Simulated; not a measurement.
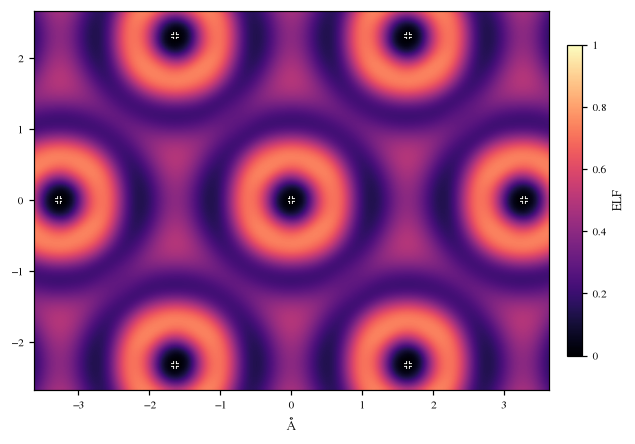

The electron localisation function on a plane through atoms (crosses mark nuclei in the plane).

All numbers below come from an electronic-structure code, Kohn-Sham DFT of a periodic cell, PBEsol, built-in PAW.

Candidates:
A. LaAl3Au, a = 4.35 Å, b = 4.35 Å, c = 10.82 Å, α = 90.00°, β = 90.00°, γ = 90.00°. Space group I4mm; a structure from a database of computed crystals, not necessarily the ambient phase.
B. Ta, a = 3.28 Å, b = 3.28 Å, c = 3.28 Å, α = 90.00°, β = 90.00°, γ = 90.00°. Space group Im-3m.
C. BeNi, a = 2.59 Å, b = 2.59 Å, c = 2.59 Å, α = 90.00°, β = 90.00°, γ = 90.00°. Space group Pm-3m; a structure from a database of computed crystals, not necessarily the ambient phase; the program warned that a starting moment wasn't kept; spin-polarised, but the moments vanished.

Which system is this?

Answer. Candidate B: Ta on the (101̄) plane of the conventional cell, which holds Ta. Ta–Ta (2.84 Å): the ELF is about 0.30 at the midpoint; no shared electron pair shows on this line.

Wall times: PBEsol single point (2 atoms), 2 s; PBEsol cell relaxation (2 runs), 2 s to 1.7 min each. They ran on 2 threads of Arm Neoverse V1 or Arm Neoverse V2. Each time covers all that its run computed. The hosts were shared with other jobs. The program was a development build.
